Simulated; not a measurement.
## Band-structure calculation, with input and output: PtSe2

System: PtSe2 (P-3m1, 3 atoms in the cell).
Method: DFT PBE+D3(BJ), spin-orbit coupling, plane waves, PAW.

The structure derives from an entry of the Crystallography Open Database.

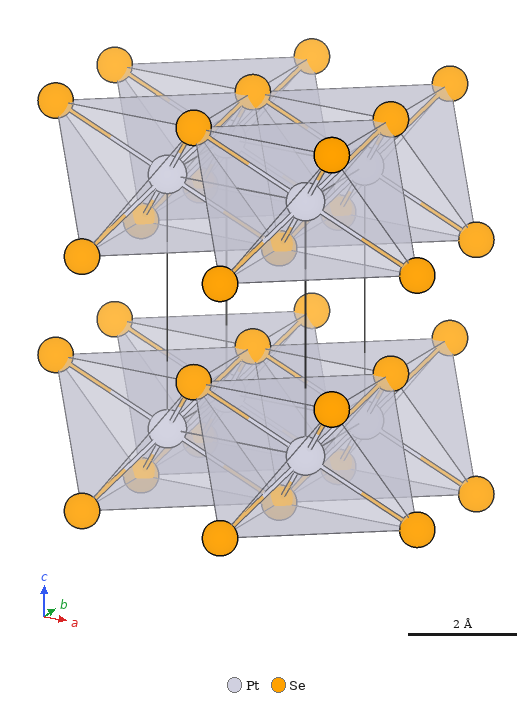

The structure (polyhedral view of the cell of the calculation, seen slightly off an axis; polyhedra are completed across the faces of the cell).

**The input**
```yaml
crystal:
  lattice:
    - [3.7714571397, 0.0, 0.0]
    - [-1.8857285698, 3.2661776923, 0.0]
    - [0.0, 0.0, 4.8233068483]
  atoms:
    - { symbol: Pt, position: [0.0, 0.0, 0.0] }
    - { symbol: Se, position: [0.3333333333, 0.6666666667, 0.2654558733] }
    - { symbol: Se, position: [0.6666666667, 0.3333333333, 0.7345441267] }
basis:
  ecutwfc: 420
kpoints:
  mp_grid: { grid: [15, 15, 10] }
  band_path:
    path:
      - [[0.0, 0.0, 0.0], [0.5, 0.0, 0.0], [0.33333333, 0.33333333, 0.0], [0.0, 0.0, 0.0], [0.0, 0.0, 0.5], [0.5, 0.0, 0.5], [0.33333333, 0.33333333, 0.5], [0.0, 0.0, 0.5]]
      - [[0.5, 0.0, 0.5], [0.5, 0.0, 0.0]]
      - [[0.33333333, 0.33333333, 0.5], [0.33333333, 0.33333333, 0.0]]
    npoints: 10
hamiltonian:
  xc: pbe
  dispersion: d3bj
scf:
  occupations: { method: gaussian, width: 0.1 }
output:
  forces: true
  stress: true
  eigenvalues: true
  populations: true
  dos: { projected: true, de: 0.02 }
  bader: false
  write_density: true
  write_potential: true
  elf: true
  volumetric_format: npy
magnetization:
  noncollinear: true
  spin_orbit: true
```

Hardware: 2 threads of Intel Xeon @ 2.50GHz (Skylake/Cascade Lake), 128 GiB of memory available, shared host.

Launch command:
```bash
dft run input.yaml --threads 2 --pin off --max-ram 5120MiB --backend cpu --events-out ev --progress --plain --runs-dir out
```

**What the program printed**
```
Engine: dft, x86_64-unknown-linux-gnu
Pseudopotentials: kind: paw_fr
Pseudopotential: Pt, paw_fr, valence charge 18, recommended cutoff 420 eV (normal), Pt.paw#standard-fr
Pseudopotential: Se, paw_fr, valence charge 16, recommended cutoff 420 eV (normal), Se.paw#standard-fr
Functional definition: PBE
  parameter kappa = 0.804
  parameter beta = 0.06672455060314922
  exchange = pbe_x(kappa = kappa, mu = beta*pi^2/3)
  correlation = pbe_c(beta = beta)
non-collinear run that drives no moment, with spin-orbit: no starting moment large enough to seed its density (crystal.atoms[].spin), no starting occupations that ask for one, no magnetisation constraint and no magnetic field, so the semilocal B_xc is pinned to zero
Crystal: 3 atoms, lattice volume = 59.415 Å³
Basis set: ecut = 420 eV, 1169 PW (Γ), exchange–correlation on 54×54×72 points (8 copies of the dense FFT grid, shifted against one another)
Bands: 60, of which v1, the nominal top of the filled ones, is band 50 counted from 1 (49 counted from 0)
Symmetry: 12 space group operations + 12 with time reversal
Magnetic group: BNS 164.86 (UNI 1316), of the structure as read, at distance tolerance 3.9e-5 Å
k-points: 238 of 2250
Projection manifold: j_resolved (fully-relativistic pseudo-atomic orbitals)
Non-local potential: Pt, projectors of the file, l = 0: 3, l = 1: 4, l = 2: 4, l = 3: 2
Non-local potential: Se, projectors of the file, l = 0: 2, l = 1: 4, l = 2: 6, l = 3: 2
PAW form: soft (Blöchl's): semilocal exchange-correlation on the pseudo side does not see the compensation charge
PAW one-centre angular grid: Pt, 590 points (default); XC on 64 Gauss nodes
PAW one-centre angular grid: Se, 590 points (default); XC on 96 Gauss nodes
Initial density: superposition of atomic densities (chi_scale 0.1, normalization cell, long waves kept (reshape's long-wave potential 0.01 eV rms))
Initial wavefunctions: pseudopotential atomic-orbital guess
Functional: x = pbe(κ = 0.804, μ = 0.2195149727645171), c = pbe(β = 0.06672455060314922)
SCF iter   1: F=—  HF=-23498.798543 eV  |F-HF|=—  |Δ(HF+E_count)|=         —  Δρ=5.08e-2  dr2=6.93e-1  dr2_m=0.00e0 (ungated)  ethr=3.10e-3  |M|=0.00e0 ∫|m|=0.00e0 μB  |m|>n=0.0e0 m-floor=0.0e0 τ_xc=0.0e0  β_m=0.30  ⟨swp⟩=6.5  Hψ=30481  notcnv=0  defer=182
preconditioner: auto → Kerker (q_TF=auto, 2.651 Å⁻¹)  [metal: Δε(μ)=0.021 eV  Ē_g=10.057 eV  σ=0.100 eV  W_gap=0.12  n_scr=22 (ndim 8)  ℏωp=22.6 eV  f_vac=0.008  D(μ)=0.63/eV (n_scr^D=2)]
spin=Noncollinear: Kerker preconditioning applied to the charge; magnetization (m_x, m_y, m_z) channels mix plain (no charge-response kernel on spin).
SCF iter   2: F=—  HF=-23498.731894 eV  |F-HF|=—  |Δ(HF+E_count)|=   6.66e-2  Δρ=3.56e-2  dr2=3.40e-1  dr2_m=0.00e0 (ungated)  ethr=1.39e-3  |M|=0.00e0 ∫|m|=0.00e0 μB  |m|>n=0.0e0 m-floor=0.0e0 τ_xc=0.0e0  β_m=0.60  ⟨swp⟩=2.0  Hψ=8892  notcnv=0  defer=1056
SCF iter   3: F=—  HF=-23498.674751 eV  |F-HF|=—  |Δ(HF+E_count)|=   5.71e-2  Δρ=8.88e-3  dr2=4.20e-2  dr2_m=0.00e0 (ungated)  ethr=6.81e-4  |M|=0.00e0 ∫|m|=0.00e0 μB  |m|>n=0.0e0 m-floor=0.0e0 τ_xc=0.0e0  β_m=0.77  ⟨swp⟩=2.7  Hψ=9439  notcnv=0  defer=1154
SCF iter   4: F=—  HF=-23498.668050 eV  |F-HF|=—  |Δ(HF+E_count)|=   6.70e-3  Δρ=1.72e-3  dr2=4.06e-3  dr2_m=0.00e0 (ungated)  ethr=8.39e-5  |M|=0.00e0 ∫|m|=0.00e0 μB  |m|>n=0.0e0 m-floor=0.0e0 τ_xc=0.0e0  β_m=0.77  ⟨swp⟩=2.2  Hψ=9939  notcnv=0  defer=1154
SCF iter   5: F=—  HF=-23498.667731 eV  |F-HF|=—  |Δ(HF+E_count)|=   3.19e-4  Δρ=9.76e-4  dr2=1.09e-3  dr2_m=0.00e0 (ungated)  ethr=8.13e-6  |M|=0.00e0 ∫|m|=0.00e0 μB  |m|>n=0.0e0 m-floor=0.0e0 τ_xc=0.0e0  β_m=0.83  ⟨swp⟩=2.0  Hψ=11537  notcnv=0  defer=1154
SCF iter   6: F=—  HF=-23498.667741 eV  |F-HF|=—  |Δ(HF+E_count)|=   1.01e-5  Δρ=3.60e-4  dr2=9.69e-5  dr2_m=0.00e0 (ungated)  ethr=2.18e-6  |M|=0.00e0 ∫|m|=0.00e0 μB  |m|>n=0.0e0 m-floor=0.0e0 τ_xc=0.0e0  β_m=0.92  ⟨swp⟩=2.0  Hψ=9152  notcnv=0  defer=1154
SCF iter   7: F=—  HF=-23498.667746 eV  |F-HF|=—  |Δ(HF+E_count)|=   5.74e-6  Δρ=1.09e-4  dr2=1.00e-5  dr2_m=0.00e0 (ungated)  ethr=1.94e-7  |M|=0.00e0 ∫|m|=0.00e0 μB  |m|>n=0.0e0 m-floor=0.0e0 τ_xc=0.0e0  β_m=0.96  ⟨swp⟩=2.0  Hψ=9371  notcnv=0  defer=1170
SCF iter   8: F=—  HF=-23498.667748 eV  |F-HF|=—  |Δ(HF+E_count)|=   1.12e-6  Δρ=3.11e-5  dr2=9.68e-7  dr2_m=0.00e0 (ungated)  ethr=2.01e-8  |M|=0.00e0 ∫|m|=0.00e0 μB  |m|>n=0.0e0 m-floor=0.0e0 τ_xc=0.0e0  β_m=0.98  ⟨swp⟩=2.0  Hψ=8987  notcnv=0  defer=1170
SCF iter   9: F=-23498.667748 eV  HF=-23498.667748 eV  |F-HF|=4.99e-8  |Δ(HF+E_count)|=   5.75e-7  Δρ=8.92e-6  dr2=7.54e-8  dr2_m=0.00e0 (ungated)  ethr=2.00e-10  |M|=0.00e0 ∫|m|=0.00e0 μB  |m|>n=0.0e0 m-floor=0.0e0 τ_xc=0.0e0  ⟨swp⟩=11.2  Hψ=50594  notcnv=0
SCF 1 converged in 9 iterations: F = -23498.667748 eV  dr2 = 7.54e-8
  greatest PAW one-centre occupation: 1.000 electrons in one spin orbital (limit 2), on the Pt atom at site 0 (counted from 0), in its partial waves of l = 0
NSCF: frozen V_eff on 93 k-points
SCF converged after 9 iterations
Magnetization: |M| = 0.0000 μB,  M = (+0.0000, +0.0000, +0.0000) μB
Absolute magnetization: 0.0000 μB (∫|m|)
  site 0: m = (+0.0000, +0.0000, +0.0000) μB, |m| = 0.0000 μB  (R = 1.04 Å)
  site 1: m = (+0.0000, +0.0000, +0.0000) μB, |m| = 0.0000 μB  (R = 1.04 Å)
  site 2: m = (+0.0000, +0.0000, +0.0000) μB, |m| = 0.0000 μB  (R = 1.04 Å)
Free energy (F): -23498.667748 eV
Harris-Foulkes:  -23498.667748 eV  (|F-HF|=4.99e-8)
Internal energy: -23498.664073 eV  (E = F + TS)
E sigma→0 (E₀):  -23498.665911 eV
Entropy (-TS):   -0.003675 eV (-1.225 meV/atom)
Fermi energy:    13.705585 eV
--- Per-component energies (eV) ---
  E_band       = -942.097699
  E_kinetic    = 874.457933
  E_local      = -6468.113968  (includes V_loc(G=0)·N_el)
  E_nonlocal   = -1001.336978
  E_hartree    = 3001.181897
  E_xc         = -470.897361
  E_vxc        = -500.296699  (∫ρ·V_xc dr)
  E_paw        = -13305.295839  (= ΣΔE_a)
  E_vpaw       = 150.824947  (= ΣTr[D̂ρ^β])
  E_aug_tail   = -0.001041  (compensation charges beyond the density's cutoff)
  E_ewald      = -6127.188471
  E_disp       = -1.470245  (pairwise vdW)
  E_smearing   = -0.003675  (= −TS)
  E_closure    = -0.000000  (closes the sum)
  Σ components = -23498.667748   (vs F -23498.667748, Δ=0.00e0)
--- Forces (eV/Å), atoms counted from 1 ---
  atom   1  Pt    -0.00000000    -0.00000000     0.00000000
  atom   2  Se    -0.00000000    -0.00000000     0.00470423
  atom   3  Se     0.00000000     0.00000000    -0.00470423
  max |Σ_I F_I| component: 9.47e-30 eV/Å
--- Stress (GPa, compression-positive) ---
       -0.002019       0.000000      -0.000000
        0.000000      -0.002019      -0.000000
       -0.000000      -0.000000       0.208350
  P = ⅓ Tr σ = 0.0681 GPa (0.681 kbar)
--- Band table (eV; the first three rows and the last of 238) ---
  k-point 0: bands = ["-85.5471", "-85.5471", "-50.8903", "-50.8903", "-35.9682", "-35.9682", "-35.9007", "-35.9007", "-35.3926", "-35.3926", "-35.3820", "-35.3820", "-35.3781", "-35.3781", "-35.3725", "-35.3725", "-34.5010", "-34.5010", "-34.4983", "-34.4983", "-34.4938", "-34.4938", "-34.4865", "-34.4865", "-34.4851", "-34.4851", "-34.4843", "-34.4843", "-2.0018", "-2.0018", "1.0971", "1.0971", "6.5075", "6.5075", "7.1740", "7.1740", "7.4837", "7.4837", "9.6399", "9.6399", "9.9507", "9.9507", "11.3183", "11.3183", "12.3428", "12.3428", "12.8871", "12.8871", "14.4818", "14.4818", "14.6919", "14.6919", "14.8194", "14.8194", "16.9732", "16.9732", "17.7744", "17.7744", "20.5702", "20.5702"]
  k-point 1: bands = ["-85.5471", "-85.5471", "-50.8903", "-50.8903", "-35.9682", "-35.9682", "-35.9007", "-35.9007", "-35.3925", "-35.3925", "-35.3819", "-35.3819", "-35.3782", "-35.3782", "-35.3726", "-35.3726", "-34.5010", "-34.5010", "-34.4983", "-34.4983", "-34.4936", "-34.4936", "-34.4864", "-34.4864", "-34.4852", "-34.4852", "-34.4845", "-34.4845", "-1.9530", "-1.9530", "0.9685", "0.9685", "6.6725", "6.6725", "7.1822", "7.1822", "7.4942", "7.4942", "9.6419", "9.6419", "9.9437", "9.9437", "11.3083", "11.3083", "12.2702", "12.2702", "12.7899", "12.7899", "14.1667", "14.1667", "14.8308", "14.8308", "14.9336", "14.9336", "17.0709", "17.0709", "18.0806", "18.0806", "20.5215", "20.5215"]
  k-point 2: bands = ["-85.5471", "-85.5471", "-50.8903", "-50.8903", "-35.9682", "-35.9682", "-35.9008", "-35.9008", "-35.3923", "-35.3923", "-35.3816", "-35.3816", "-35.3783", "-35.3783", "-35.3730", "-35.3730", "-34.5009", "-34.5009", "-34.4984", "-34.4984", "-34.4930", "-34.4930", "-34.4863", "-34.4863", "-34.4852", "-34.4852", "-34.4851", "-34.4851", "-1.8086", "-1.8086", "0.6330", "0.6330", "7.1038", "7.1038", "7.2040", "7.2040", "7.5293", "7.5293", "9.6518", "9.6518", "9.9260", "9.9260", "11.2692", "11.2692", "12.0970", "12.0970", "12.5756", "12.5756", "13.4740", "13.4740", "15.1628", "15.1628", "15.2203", "15.2203", "17.3685", "17.3685", "18.7350", "18.7350", "20.3724", "20.3724"]
  k-point 237: bands = ["-85.5469", "-85.5469", "-50.8916", "-50.8916", "-35.9694", "-35.9694", "-35.9046", "-35.9046", "-35.3916", "-35.3916", "-35.3858", "-35.3858", "-35.3789", "-35.3789", "-35.3749", "-35.3749", "-34.4994", "-34.4994", "-34.4989", "-34.4989", "-34.4917", "-34.4917", "-34.4902", "-34.4902", "-34.4849", "-34.4849", "-34.4841", "-34.4841", "0.0569", "0.0569", "0.1066", "0.1066", "7.1471", "7.1471", "7.2318", "7.2318", "7.6950", "7.6950", "9.0622", "9.0622", "9.1948", "9.1948", "9.2767", "9.2767", "10.2725", "10.2725", "11.1643", "11.1643", "11.4250", "11.4250", "15.9561", "15.9561", "16.0701", "16.0701", "20.2391", "20.2391", "20.9719", "20.9719", "21.3209", "21.3209"]
--- Löwdin populations: 3 sites ---
  site symbol       q [e]
     0     Pt     17.4786
     1     Se     16.1511
     2     Se     16.1511
  spilling = 0.004386 (of n_electrons = 50.000000)
```

**File populations.tsv**
```
# site	symbol	l	j	q
# orbitals = lowdin
# n_electrons = 50.000000
# spilling = 0.004386
0	Pt	0_5S	0.5	1.983712
0	Pt	0_6S	0.5	0.781221
0	Pt	1_5P	0.5	1.999445
0	Pt	1_5P	1.5	3.998303
0	Pt	2_5D	1.5	3.664701
0	Pt	2_5D	2.5	5.051173
1	Se	0_4S	0.5	1.892500
1	Se	1_4P	0.5	1.431330
1	Se	1_4P	1.5	2.827366
1	Se	2_3D	1.5	3.999941
1	Se	2_3D	2.5	5.999937
2	Se	0_4S	0.5	1.892500
2	Se	1_4P	0.5	1.431330
2	Se	1_4P	1.5	2.827366
2	Se	2_3D	1.5	3.999941
2	Se	2_3D	2.5	5.999937
```

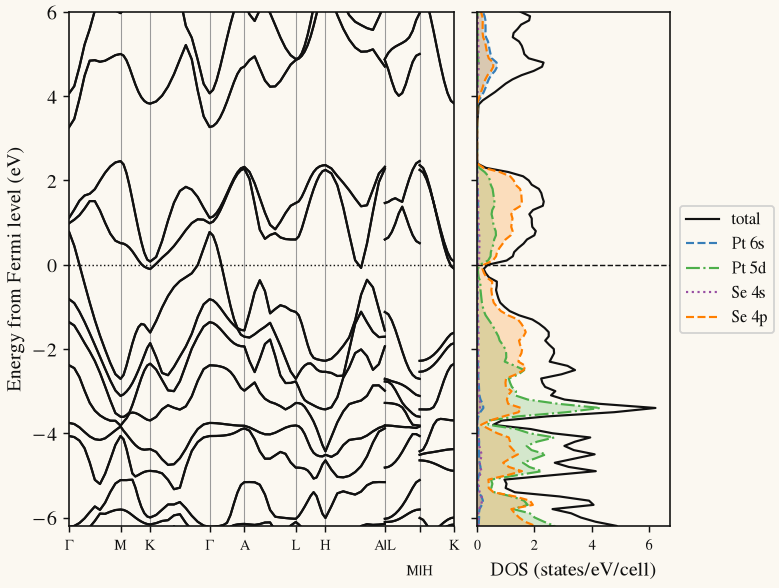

Band structure along Γ–M–K–Γ–A–L–H–A|L–M|H–K and density of states (projected on Löwdin-orthogonalised atomic shells), with energies from the Fermi level. Bands cross the Fermi level: a metal at this level of theory.

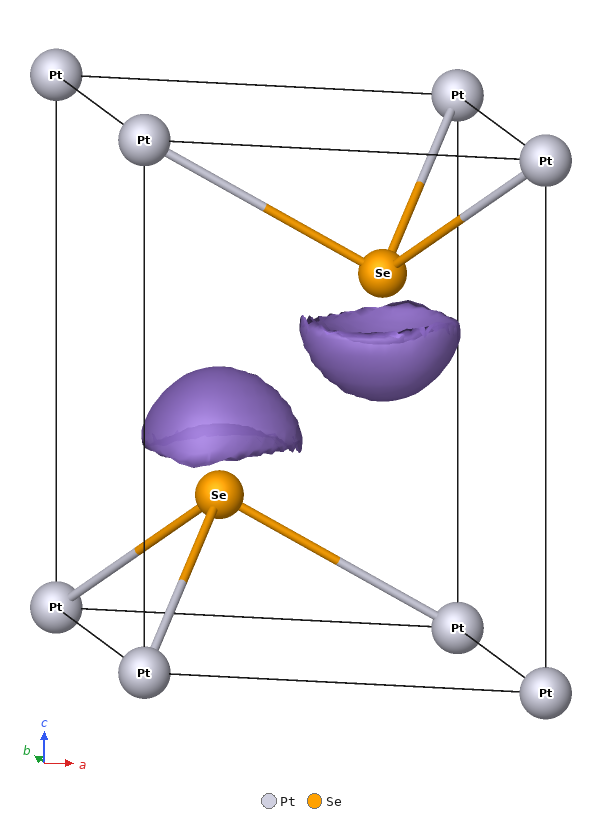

Isosurface of the electron localisation function at 0.8 (purple), seen slightly off an axis. Only the valence region is drawn (cores and ρ < 0.01 e/Å³ removed). Sticks mark near contacts. The outline is the cell set on symmetry axes. Profiles from the grid: Pt–Se (2.53 Å): the ELF is about 0.50 at the midpoint. The plotted fields are those of the smooth pseudo-waves, so they aren't physical inside the PAW spheres.

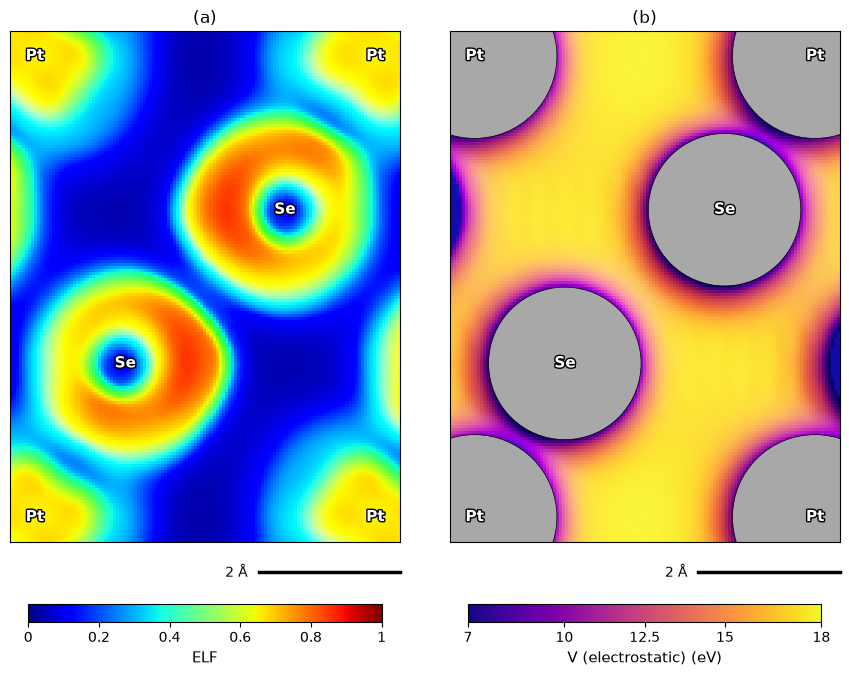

(a) ELF; (b) electrostatic potential energy of an electron on the (110) plane of the conventional cell. Grey discs, where drawn, cover atomic cores. Atoms in the plane: Pt and Se. Pt–Se (2.53 Å): the ELF is about 0.50 at the midpoint. The strong features right at Pt lie inside the PAW spheres (semicore, d or f shells) and say nothing about bonding. Outside the cores the potential energy rises away from the atoms and is highest about 2.4 Å from the nearest atoms; outside the discs it spans about 11 eV, and its zero is arbitrary.

**Key numbers**

| quantity | value |
| --- | --- |
| outcome | converged |
| space group (tolerance 0.01 Å) | P-3m1 (164) |
| electrons treated | 50 |
| free energy | −23498.6677 eV |
| Fermi energy | 13.706 eV |
| gap on the k-point mesh | none (metallic) |
| net moment of the cell | 0.00 μB |
| integrated absolute moment | 0.00 μB |
| pressure | 0.07 GPa |
| largest force (length of the vector) | 0.005 eV/Å |
| wall time | 1.9 min (CPU time 3.6 min) |
| peak memory | 1.5 GiB |
